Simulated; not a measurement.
**Run report: Ti$_{3}$O, single-point calculation (part 1 of 2)**

- system: Ti$_{3}$O (slab, 4 atoms in the cell)
- method: DFT PBE, scalar-relativistic, plane waves, PAW, PAW set soft_1, spin-polarised

The structure derives from an entry of the Crystallography Open Database. Figures and captions count atoms from 1; the log counts them from 0 in places.

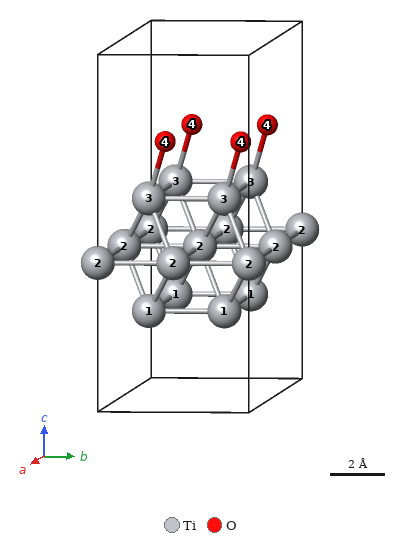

The structure (ball-and-stick view of the 2 × 2 repeat of the cell, with the vacuum cut short, seen slightly off an axis; atoms are numbered from 1 in the order of the input). An atom can appear more than once, as a periodic image.

## Input file
```yaml
crystal:
  lattice:
    - [2.8192036097, 0.0, 0.0]
    - [-0.9397345366, 2.6579706532, 0.0]
    - [0.0, 0.0, 21.3263781265]
  atoms:
    - { symbol: Ti, position: [0.5, 0.5, 0.1875611497] }
    - { symbol: Ti, position: [0.0, 0.0, 0.2892850622] }
    - { symbol: Ti, position: [0.5, 0.5, 0.3904262635] }
    - { symbol: O, position: [0.8333333333, 0.8333333333, 0.5034318562], spin: 2.0 }
basis:
  ecutwfc: 420
kpoints:
  mp_grid: { grid: [10, 10, 1] }
hamiltonian:
  xc: pbe
  pseudopotentials: { kind: paw, paw: { folder: soft_1 } }
scf:
  occupations: { method: gaussian, width: 0.1 }
output:
  forces: true
  eigenvalues: true
  populations: true
magnetization:
  spin_polarized: true
efield:
  axis: 3
  dipole_correction: true
  ramp_width: 0.04
```

Hardware: 1 thread of Arm Neoverse V1, 24 GiB of memory available, shared host.

Launched with:
```bash
dft run input.yaml --threads 1 --pin off --max-ram 3072MiB --backend cpu --events-out ev --progress --plain --runs-dir out
```

## The program's output
```
Engine: dft, aarch64-unknown-linux-gnu
Pseudopotentials: kind: paw
Pseudopotential: Ti, paw, valence charge 12, recommended cutoff 420 eV (normal), [file]
Pseudopotential: O, paw, valence charge 6, recommended cutoff 420 eV (normal), [file]
Functional definition: PBE
  parameter kappa = 0.804
  parameter beta = 0.06672455060314922
  exchange = pbe_x(kappa = kappa, mu = beta*pi^2/3)
  correlation = pbe_c(beta = beta)
Crystal: 4 atoms, lattice volume = 159.806 Å³
Basis set: ecut = 420 eV, 3149 PW (Γ), exchange–correlation on 40×40×288 points (8 copies of the dense FFT grid, shifted against one another)
Bands: 27, of which v1, the nominal top of the filled ones, is band 21 counted from 1 (20 counted from 0)
Symmetry: 2 space group operations
k-points: 31 of 100 (time reversal used)
Non-local potential: Ti, projectors of the file, l = 0: 3, l = 1: 2, l = 2: 3, l = 3: 1
Non-local potential: O, projectors of the file, l = 0: 2, l = 1: 2, l = 2: 1
PAW form: soft (Blöchl's): semilocal exchange-correlation on the pseudo side does not see the compensation charge
PAW one-centre angular grid: Ti, 590 points (default); XC on 64 Gauss nodes
PAW one-centre angular grid: O, 110 points (default); XC on 64 Gauss nodes
Initial density: superposition of atomic densities (neutral atoms: chi_scale 0, normalization atom)
Starting moments: Σ|m| = 2 μB on 1 of 4 sites
Initial wavefunctions: pseudopotential atomic-orbital guess
Functional: x = pbe(κ = 0.804, μ = 0.2195149727645171), c = pbe(β = 0.06672455060314922)
SCF iter   1: F=—  HF=-8064.375558 eV  |F-HF|=—  |Δ(HF+E_count)|=         —  Δρ=3.15e-2 (↑3.15e-2 ↓3.12e-2)  dr2=4.07e1  dr2_m=9.05e-2  M=1.492 μB ∫|m|=1.779 μB  β_m=1.00  ethr=3.10e-3  p=0.000 e·Å  D=2.92e-9 V/Å  ΔV_dip=-0.00 eV  dr2_dipole=1.48e0  V_vac-E_F(+/−)=8.40/8.40 eV  ⟨swp⟩=7.7  Hψ=8100  notcnv=0
Mixer restart at iter 1: flushing history
efield: sawtooth ramp at fractional position 0.8255 (placed from the atoms, in the widest stretch of the axis that holds none; the zero of the levels goes with the place), width 0.0400; the density the first Hamiltonian is built on has a dipole p = 0.000 e·Å; the dipole correction subtracts the counter field D = 2.92e-9 V/Å, which shifts the + side's vacuum level by -0.00 eV against the − side's; the planar-averaged density in the ramp window peaks in size at 3.9e-7 e/Å³
preconditioner: auto → LDOS  [metal: Δε(μ)=0.024 eV  Ē_g=4.800 eV  σ=0.100 eV  W_gap=0.13  n_scr=14 (ndim 8)  ℏωp=12.5 eV  f_vac=0.522  D(μ)=5.50/eV (n_scr^D=36)]
spin=Collinear: LDOS preconditioning applied to the charge; magnetization (m = ρ↑ − ρ↓) channel mixes plain (no charge-response kernel on spin).
SCF iter   2: F=—  HF=-8062.062093 eV  |F-HF|=—  |Δ(HF+E_count)|=    2.31e0  Δρ=2.09e-2 (↑2.06e-2 ↓2.09e-2)  dr2=1.50e1  dr2_m=2.81e-2  M=1.289 μB ∫|m|=1.725 μB  β_m=0.50  ethr=3.10e-3  p=-0.112 e·Å  D=-1.26e-1 V/Å  ΔV_dip=2.69 eV  dr2_dipole=6.45e-1  V_vac-E_F(+/−)=8.41/5.72 eV  ⟨swp⟩=3.0  Hψ=3118  notcnv=0  defer=49
density mixer auto → msr1: a metal under ldos (density of states about μ 2.84 of a free-electron gas's, 14 screened modes)
SCF iter   3: F=—  HF=-8061.762913 eV  |F-HF|=—  |Δ(HF+E_count)|=   2.99e-1  Δρ=1.35e-2 (↑1.35e-2 ↓1.33e-2)  dr2=1.86e1  dr2_m=2.28e-2  M=1.133 μB ∫|m|=1.800 μB  β_m=0.54  ethr=3.10e-3  p=-0.285 e·Å  D=-3.23e-1 V/Å  ΔV_dip=6.89 eV  dr2_dipole=7.31e0  V_vac-E_F(+/−)=8.68/1.79 eV  ⟨swp⟩=5.3  Hψ=4628  notcnv=0  defer=46
SCF iter   4: F=—  HF=-8061.459349 eV  |F-HF|=—  |Δ(HF+E_count)|=   3.04e-1  Δρ=9.96e-3 (↑9.96e-3 ↓9.91e-3)  dr2=9.16e0  dr2_m=1.14e-2  M=1.140 μB ∫|m|=1.839 μB  β_m=0.74  ethr=3.10e-3  p=-0.245 e·Å  D=-2.78e-1 V/Å  ΔV_dip=5.93 eV  dr2_dipole=3.84e0  V_vac-E_F(+/−)=8.79/2.86 eV  ⟨swp⟩=2.9  Hψ=2485  notcnv=0  defer=29
SCF iter   5: F=—  HF=-8061.356510 eV  |F-HF|=—  |Δ(HF+E_count)|=   1.03e-1  Δρ=6.00e-3 (↑6.00e-3 ↓5.56e-3)  dr2=3.86e0  dr2_m=6.17e-3  M=1.090 μB ∫|m|=1.924 μB  β_m=0.64  ethr=3.10e-3  p=-0.227 e·Å  D=-2.58e-1 V/Å  ΔV_dip=5.49 eV  dr2_dipole=1.73e0  V_vac-E_F(+/−)=8.83/3.34 eV  ⟨swp⟩=2.2  Hψ=2002  notcnv=0  defer=31
SCF iter   6: F=—  HF=-8061.263580 eV  |F-HF|=—  |Δ(HF+E_count)|=   9.29e-2  Δρ=2.42e-3 (↑2.19e-3 ↓2.42e-3)  dr2=3.44e-1  dr2_m=2.56e-3  M=1.022 μB ∫|m|=1.986 μB  β_m=0.82  ethr=3.10e-3  p=-0.194 e·Å  D=-2.19e-1 V/Å  ΔV_dip=4.68 eV  dr2_dipole=1.52e-1  V_vac-E_F(+/−)=8.70/4.02 eV  ⟨swp⟩=2.3  Hψ=2210  notcnv=0  defer=32
SCF iter   7: F=—  HF=-8061.261273 eV  |F-HF|=—  |Δ(HF+E_count)|=   2.31e-3  Δρ=1.85e-3 (↑1.34e-3 ↓1.85e-3)  dr2=1.68e-1  dr2_m=9.85e-4  M=0.968 μB ∫|m|=2.078 μB  β_m=0.84  ethr=8.19e-4  p=-0.176 e·Å  D=-1.99e-1 V/Å  ΔV_dip=4.24 eV  dr2_dipole=5.13e-2  V_vac-E_F(+/−)=8.61/4.37 eV  ⟨swp⟩=2.1  Hψ=2350  notcnv=0  defer=34
SCF iter   8: F=—  HF=-8061.262062 eV  |F-HF|=—  |Δ(HF+E_count)|=         —  Δρ=1.78e-3 (↑1.40e-3 ↓1.78e-3)  dr2=1.04e-2  dr2_m=3.25e-3  M=0.998 μB ∫|m|=2.243 μB  β_m=0.84  ethr=3.99e-4  p=-0.174 e·Å  D=-1.97e-1 V/Å  ΔV_dip=4.19 eV  dr2_dipole=4.20e-3  V_vac-E_F(+/−)=8.54/4.35 eV  ⟨swp⟩=1.7  Hψ=1890  notcnv=0  defer=33
SCF iter   9: F=—  HF=-8061.266805 eV  |F-HF|=—  |Δ(HF+E_count)|=   4.74e-3  Δρ=2.79e-3 (↑2.09e-3 ↓2.79e-3)  dr2=2.13e-2  dr2_m=8.03e-3  M=1.142 μB ∫|m|=2.477 μB  β_m=0.84  ethr=2.47e-5  p=-0.173 e·Å  D=-1.96e-1 V/Å  ΔV_dip=4.19 eV  dr2_dipole=4.28e-3  V_vac-E_F(+/−)=8.53/4.35 eV  ⟨swp⟩=2.4  Hψ=2315  notcnv=0  defer=33
SCF iter  10: F=—  HF=-8061.280189 eV  |F-HF|=—  |Δ(HF+E_count)|=   1.34e-2  Δρ=3.17e-3 (↑2.81e-3 ↓3.17e-3)  dr2=1.39e-2  dr2_m=1.28e-2  M=1.360 μB ∫|m|=2.740 μB  β_m=0.92  ethr=2.47e-5  p=-0.174 e·Å  D=-1.97e-1 V/Å  ΔV_dip=4.20 eV  dr2_dipole=3.82e-3  V_vac-E_F(+/−)=8.52/4.33 eV  ⟨swp⟩=2.1  Hψ=2331  notcnv=0  defer=33
SCF iter  11: F=—  HF=-8061.284950 eV  |F-HF|=—  |Δ(HF+E_count)|=   4.76e-3  Δρ=3.03e-3 (↑2.66e-3 ↓3.03e-3)  dr2=7.46e-3  dr2_m=1.14e-2  M=1.469 μB ∫|m|=2.833 μB  β_m=0.18  ethr=2.47e-5  p=-0.177 e·Å  D=-2.00e-1 V/Å  ΔV_dip=4.27 eV  dr2_dipole=1.66e-3  V_vac-E_F(+/−)=8.55/4.28 eV  ⟨swp⟩=2.4  Hψ=2579  notcnv=0  defer=33
SCF iter  12: F=—  HF=-8061.287389 eV  |F-HF|=—  |Δ(HF+E_count)|=   2.44e-3  Δρ=2.76e-3 (↑2.59e-3 ↓2.76e-3)  dr2=1.33e-3  dr2_m=1.04e-2  M=1.566 μB ∫|m|=2.866 μB  β_m=0.98  ethr=1.78e-5  p=-0.179 e·Å  D=-2.03e-1 V/Å  ΔV_dip=4.33 eV  dr2_dipole=1.35e-4  V_vac-E_F(+/−)=8.55/4.22 eV  ⟨swp⟩=2.1  Hψ=2351  notcnv=0  defer=33
SCF iter  13: F=—  HF=-8061.279177 eV  |F-HF|=—  |Δ(HF+E_count)|=   8.21e-3  Δρ=3.07e-3 (↑2.75e-3 ↓3.07e-3)  dr2=1.69e-3  dr2_m=1.23e-2  M=1.403 μB ∫|m|=2.727 μB  β_m=0.94  ethr=3.18e-6  p=-0.178 e·Å  D=-2.02e-1 V/Å  ΔV_dip=4.30 eV  dr2_dipole=2.58e-4  V_vac-E_F(+/−)=8.57/4.26 eV  ⟨swp⟩=2.8  Hψ=3068  notcnv=0  defer=32
SCF iter  14: F=—  HF=-8061.291526 eV  |F-HF|=—  |Δ(HF+E_count)|=   1.23e-2  Δρ=2.52e-3 (↑2.19e-3 ↓2.52e-3)  dr2=2.50e-3  dr2_m=7.85e-3  M=1.631 μB ∫|m|=2.952 μB  β_m=0.11  ethr=3.18e-6  p=-0.179 e·Å  D=-2.03e-1 V/Å  ΔV_dip=4.33 eV  dr2_dipole=5.13e-4  V_vac-E_F(+/−)=8.56/4.23 eV  ⟨swp⟩=2.6  Hψ=3183  notcnv=0  defer=33
SCF iter  15: F=—  HF=-8061.294394 eV  |F-HF|=—  |Δ(HF+E_count)|=   2.87e-3  Δρ=2.19e-3 (↑1.91e-3 ↓2.19e-3)  dr2=1.56e-3  dr2_m=5.97e-3  M=1.737 μB ∫|m|=3.006 μB  β_m=0.84  ethr=3.18e-6  p=-0.179 e·Å  D=-2.03e-1 V/Å  ΔV_dip=4.33 eV  dr2_dipole=1.73e-4  V_vac-E_F(+/−)=8.55/4.22 eV  ⟨swp⟩=2.2  Hψ=3108  notcnv=0  defer=33
SCF iter  16: F=-8061.296470 eV  HF=-8061.295637 eV  |F-HF|=8.33e-4  |Δ(HF+E_count)|=   1.24e-3  Δρ=1.83e-3 (↑1.48e-3 ↓1.83e-3)  dr2=8.09e-4  dr2_m=3.90e-3  M=1.951 μB ∫|m|=3.342 μB  β_m=0.92  ethr=3.18e-6  p=-0.180 e·Å  D=-2.04e-1 V/Å  ΔV_dip=4.35 eV  dr2_dipole=8.64e-7  V_vac-E_F(+/−)=8.51/4.16 eV  ⟨swp⟩=3.2  Hψ=3943  notcnv=0  defer=35
SCF iter  17: F=-8061.297390 eV  HF=-8061.297737 eV  |F-HF|=3.47e-4  |Δ(HF+E_count)|=   2.10e-3  Δρ=8.93e-4 (↑8.69e-4 ↓8.93e-4)  dr2=3.35e-4  dr2_m=1.11e-3  M=1.787 μB ∫|m|=3.162 μB  β_m=0.91  ethr=1.93e-6  p=-0.181 e·Å  D=-2.05e-1 V/Å  ΔV_dip=4.37 eV  dr2_dipole=8.01e-5  V_vac-E_F(+/−)=8.54/4.17 eV  ⟨swp⟩=3.2  Hψ=3758  notcnv=0  defer=33
SCF iter  18: F=-8061.298232 eV  HF=-8061.298306 eV  |F-HF|=7.38e-5  |Δ(HF+E_count)|=   5.69e-4  Δρ=2.04e-4 (↑1.54e-4 ↓2.04e-4)  dr2=7.30e-5  dr2_m=3.62e-5  M=1.840 μB ∫|m|=3.228 μB  β_m=0.90  ethr=7.98e-7  p=-0.182 e·Å  D=-2.06e-1 V/Å  ΔV_dip=4.40 eV  dr2_dipole=1.77e-5  V_vac-E_F(+/−)=8.54/4.14 eV  ⟨swp⟩=2.7  Hψ=3255  notcnv=0  defer=34
SCF iter  19: F=-8061.298290 eV  HF=-8061.298319 eV  |F-HF|=2.94e-5  |Δ(HF+E_count)|=   1.33e-5  Δρ=2.21e-4 (↑2.06e-4 ↓2.21e-4)  dr2=2.55e-5  dr2_m=6.18e-5  M=1.867 μB ∫|m|=3.257 μB  β_m=0.77  ethr=1.74e-7  p=-0.183 e·Å  D=-2.07e-1 V/Å  ΔV_dip=4.41 eV  dr2_dipole=5.45e-6  V_vac-E_F(+/−)=8.53/4.12 eV  ⟨swp⟩=2.9  Hψ=3363  notcnv=0  defer=34
SCF iter  20: F=-8061.298314 eV  HF=-8061.298325 eV  |F-HF|=1.07e-5  |Δ(HF+E_count)|=   5.29e-6  Δρ=1.45e-4 (↑1.27e-4 ↓1.45e-4)  dr2=8.19e-6  dr2_m=2.64e-5  M=1.861 μB ∫|m|=3.252 μB  β_m=0.88  ethr=6.06e-8  p=-0.182 e·Å  D=-2.07e-1 V/Å  ΔV_dip=4.41 eV  dr2_dipole=2.85e-6  V_vac-E_F(+/−)=8.53/4.13 eV  ⟨swp⟩=2.6  Hψ=3018  notcnv=0  defer=34
SCF iter  21: F=-8061.298330 eV  HF=-8061.298332 eV  |F-HF|=1.66e-6  |Δ(HF+E_count)|=   6.99e-6  Δρ=5.83e-5 (↑5.43e-5 ↓5.83e-5)  dr2=1.82e-6  dr2_m=4.43e-6  M=1.856 μB ∫|m|=3.245 μB  β_m=0.92  ethr=1.95e-8  p=-0.182 e·Å  D=-2.07e-1 V/Å  ΔV_dip=4.41 eV  dr2_dipole=2.42e-7  V_vac-E_F(+/−)=8.53/4.13 eV  ⟨swp⟩=2.5  Hψ=2948  notcnv=0  defer=34
SCF iter  22: F=-8061.150504 eV  HF=-8061.815855 eV  |F-HF|=6.65e-1  |Δ(HF+E_count)|=         —  Δρ=2.31e-2 (↑2.31e-2 ↓2.26e-2)  dr2=2.24e-2  dr2_m=7.67e-1  M=0.168 μB ∫|m|=2.794 μB  β_m=1.00  ethr=4.33e-9  p=-0.182 e·Å  D=-2.07e-1 V/Å  ΔV_dip=4.40 eV  dr2_dipole=1.16e-2  V_vac-E_F(+/−)=8.59/4.18 eV  ⟨swp⟩=2.6  Hψ=3224  notcnv=0  defer=34
Mixer restart at iter 22: flushing history
SCF iter  23: F=—  HF=-8061.267121 eV  |F-HF|=—  |Δ(HF+E_count)|=   5.49e-1  Δρ=4.98e-3 (↑4.98e-3 ↓3.86e-3)  dr2=2.20e-2  dr2_m=2.79e-2  M=0.464 μB ∫|m|=2.526 μB  β_m=0.92  ethr=1.19e-4  p=-0.178 e·Å  D=-2.02e-1 V/Å  ΔV_dip=4.30 eV  dr2_dipole=6.19e-3  V_vac-E_F(+/−)=8.57/4.28 eV  ⟨swp⟩=3.4  Hψ=3717  notcnv=0  defer=38
SCF iter  24: F=—  HF=-8061.260034 eV  |F-HF|=—  |Δ(HF+E_count)|=   7.09e-3  Δρ=1.52e-3 (↑9.36e-4 ↓1.52e-3)  dr2=4.31e-3  dr2_m=1.79e-3  M=0.502 μB ∫|m|=2.480 μB  β_m=0.96  ethr=5.23e-5  p=-0.177 e·Å  D=-2.00e-1 V/Å  ΔV_dip=4.27 eV  dr2_dipole=1.23e-3  V_vac-E_F(+/−)=8.56/4.28 eV  ⟨swp⟩=2.3  Hψ=2719  notcnv=0  defer=36
SCF iter  25: F=—  HF=-8061.260504 eV  |F-HF|=—  |Δ(HF+E_count)|=   4.70e-4  Δρ=9.39e-4 (↑8.55e-4 ↓9.39e-4)  dr2=6.85e-3  dr2_m=2.44e-4  M=0.489 μB ∫|m|=2.459 μB  β_m=0.76  ethr=1.03e-5  p=-0.175 e·Å  D=-1.98e-1 V/Å  ΔV_dip=4.23 eV  dr2_dipole=1.25e-3  V_vac-E_F(+/−)=8.54/4.31 eV  ⟨swp⟩=2.7  Hψ=3378  notcnv=0  defer=34
SCF iter  26: F=—  HF=-8061.261024 eV  |F-HF|=—  |Δ(HF+E_count)|=   5.19e-4  Δρ=6.09e-4 (↑5.66e-4 ↓6.09e-4)  dr2=4.93e-5  dr2_m=5.01e-4  M=0.458 μB ∫|m|=2.470 μB  β_m=0.88  ethr=1.03e-5  p=-0.176 e·Å  D=-1.99e-1 V/Å  ΔV_dip=4.24 eV  dr2_dipole=1.68e-5  V_vac-E_F(+/−)=8.54/4.30 eV  ⟨swp⟩=2.5  Hψ=2909  notcnv=0  defer=30
SCF iter  27: F=—  HF=-8061.263918 eV  |F-HF|=—  |Δ(HF+E_count)|=         —  Δρ=1.40e-3 (↑1.40e-3 ↓1.39e-3)  dr2=4.31e-5  dr2_m=2.84e-3  M=0.339 μB ∫|m|=2.582 μB  ethr=1.17e-7  p=-0.176 e·Å  D=-1.99e-1 V/Å  ΔV_dip=4.25 eV  dr2_dipole=9.06e-6  V_vac-E_F(+/−)=8.55/4.30 eV  ⟨swp⟩=3.5  Hψ=3535  notcnv=0  defer=31
Mixer restart at iter 27: flushing history
SCF iter  28: F=—  HF=-8061.298333 eV  |F-HF|=—  |Δ(HF+E_count)|=         —  Δρ=8.20e-6 (↑8.20e-6 ↓6.59e-6)  dr2=3.81e-7  dr2_m=3.55e-8  M=1.853 μB ∫|m|=3.241 μB  β_m=0.88  ethr=4.33e-9  p=-0.182 e·Å  D=-2.07e-1 V/Å  ΔV_dip=4.40 eV  dr2_dipole=1.42e-9  V_vac-E_F(+/−)=8.53/4.13 eV  ⟨swp⟩=11.1  Hψ=8576  notcnv=0  defer=29
SCF iter  29: F=—  HF=-8061.298333 eV  |F-HF|=—  |Δ(HF+E_count)|=   3.30e-8  Δρ=7.03e-6 (↑6.87e-6 ↓7.03e-6)  dr2=3.98e-7  dr2_m=2.61e-8  M=1.853 μB ∫|m|=3.241 μB  β_m=0.74  ethr=9.07e-10  p=-0.182 e·Å  D=-2.07e-1 V/Å  ΔV_dip=4.40 eV  dr2_dipole=7.60e-9  V_vac-E_F(+/−)=8.53/4.13 eV  ⟨swp⟩=3.0  Hψ=3732  notcnv=0  defer=27
SCF iter  30: F=—  HF=-8061.947259 eV  |F-HF|=—  |Δ(HF+E_count)|=         —  Δρ=2.18e-2 (↑2.15e-2 ↓2.18e-2)  dr2=1.24e-2  dr2_m=6.87e-1  M=3.329 μB ∫|m|=3.441 μB  β_m=1.00  ethr=9.07e-10  p=-0.182 e·Å  D=-2.07e-1 V/Å  ΔV_dip=4.40 eV  dr2_dipole=6.36e-4  V_vac-E_F(+/−)=8.52/4.11 eV  ⟨swp⟩=2.0  Hψ=2100  notcnv=0  defer=27
Mixer restart at iter 30: flushing history
SCF iter  31: F=—  HF=-8061.296779 eV  |F-HF|=—  |Δ(HF+E_count)|=   6.50e-1  Δρ=9.01e-3 (↑8.07e-3 ↓9.01e-3)  dr2=4.59e-2  dr2_m=1.04e-1  M=2.762 μB ∫|m|=2.999 μB  β_m=0.74  ethr=1.19e-4  p=-0.188 e·Å  D=-2.13e-1 V/Å  ΔV_dip=4.54 eV  dr2_dipole=2.58e-3  V_vac-E_F(+/−)=8.64/4.09 eV  ⟨swp⟩=2.6  Hψ=3691  notcnv=0  defer=36
SCF iter  32: F=—  HF=-8061.284781 eV  |F-HF|=—  |Δ(HF+E_count)|=   1.20e-2  Δρ=4.67e-3 (↑4.53e-3 ↓4.67e-3)  dr2=3.40e-3  dr2_m=3.07e-2  M=2.617 μB ∫|m|=2.913 μB  β_m=0.87  ethr=1.09e-4  p=-0.187 e·Å  D=-2.11e-1 V/Å  ΔV_dip=4.51 eV  dr2_dipole=2.73e-4  V_vac-E_F(+/−)=8.63/4.12 eV  ⟨swp⟩=2.2  Hψ=2500  notcnv=0  defer=37
SCF iter  33: F=—  HF=-8061.288956 eV  |F-HF|=—  |Δ(HF+E_count)|=   4.18e-3  Δρ=2.40e-3 (↑2.01e-3 ↓2.40e-3)  dr2=1.04e-2  dr2_m=5.86e-3  M=2.405 μB ∫|m|=2.926 μB  β_m=0.94  ethr=8.10e-6  p=-0.186 e·Å  D=-2.11e-1 V/Å  ΔV_dip=4.49 eV  dr2_dipole=3.34e-5  V_vac-E_F(+/−)=8.58/4.09 eV  ⟨swp⟩=2.9  Hψ=3612  notcnv=0  defer=37
SCF iter  34: F=—  HF=-8061.292705 eV  |F-HF|=—  |Δ(HF+E_count)|=   3.75e-3  Δρ=1.42e-3 (↑1.42e-3 ↓1.36e-3)  dr2=8.41e-4  dr2_m=2.73e-3  M=2.259 μB ∫|m|=3.017 μB  β_m=0.97  ethr=8.10e-6  p=-0.185 e·Å  D=-2.10e-1 V/Å  ΔV_dip=4.47 eV  dr2_dipole=9.05e-5  V_vac-E_F(+/−)=8.57/4.10 eV  ⟨swp⟩=2.6  Hψ=3206  notcnv=0  defer=33
SCF iter  35: F=—  HF=-8061.297187 eV  |F-HF|=—  |Δ(HF+E_count)|=   4.48e-3  Δρ=8.48e-4 (↑8.48e-4 ↓6.76e-4)  dr2=1.45e-3  dr2_m=6.24e-4  M=2.028 μB ∫|m|=3.178 μB  β_m=0.98  ethr=2.00e-6  p=-0.184 e·Å  D=-2.09e-1 V/Å  ΔV_dip=4.45 eV  dr2_dipole=2.03e-4  V_vac-E_F(+/−)=8.56/4.10 eV  ⟨swp⟩=3.0  Hψ=3549  notcnv=0  defer=30
SCF iter  36: F=—  HF=-8061.298160 eV  |F-HF|=—  |Δ(HF+E_count)|=   9.73e-4  Δρ=8.17e-4 (↑8.17e-4 ↓8.03e-4)  dr2=1.37e-3  dr2_m=8.82e-4  M=1.809 μB ∫|m|=3.308 μB  β_m=0.99  ethr=2.00e-6  p=-0.183 e·Å  D=-2.07e-1 V/Å  ΔV_dip=4.41 eV  dr2_dipole=1.41e-4  V_vac-E_F(+/−)=8.53/4.12 eV  ⟨swp⟩=2.9  Hψ=3406  notcnv=0  defer=31
SCF iter  37: F=—  HF=-8061.298350 eV  |F-HF|=—  |Δ(HF+E_count)|=   1.90e-4  Δρ=2.92e-4 (↑2.92e-4 ↓2.91e-4)  dr2=3.11e-4  dr2_m=4.14e-5  M=1.862 μB ∫|m|=3.254 μB  β_m=0.84  ethr=2.00e-6  p=-0.183 e·Å  D=-2.07e-1 V/Å  ΔV_dip=4.41 eV  dr2_dipole=4.82e-7  V_vac-E_F(+/−)=8.53/4.12 eV  ⟨swp⟩=2.2  Hψ=3156  notcnv=0  defer=30
SCF iter  38: F=—  HF=-8061.298289 eV  |F-HF|=—  |Δ(HF+E_count)|=   6.05e-5  Δρ=2.33e-4 (↑2.33e-4 ↓2.28e-4)  dr2=1.01e-4  dr2_m=6.70e-5  M=1.889 μB ∫|m|=3.227 μB  β_m=0.88  ethr=7.42e-7  p=-0.183 e·Å  D=-2.07e-1 V/Å  ΔV_dip=4.41 eV  dr2_dipole=1.99e-5  V_vac-E_F(+/−)=8.54/4.13 eV  ⟨swp⟩=2.9  Hψ=3089  notcnv=0  defer=30
```

Timing: the PBE single point behind this (4 atoms in its input) needed 6.7 min of wall time on one thread of Arm Neoverse V1. The machine was shared with other jobs. The program was a development build.
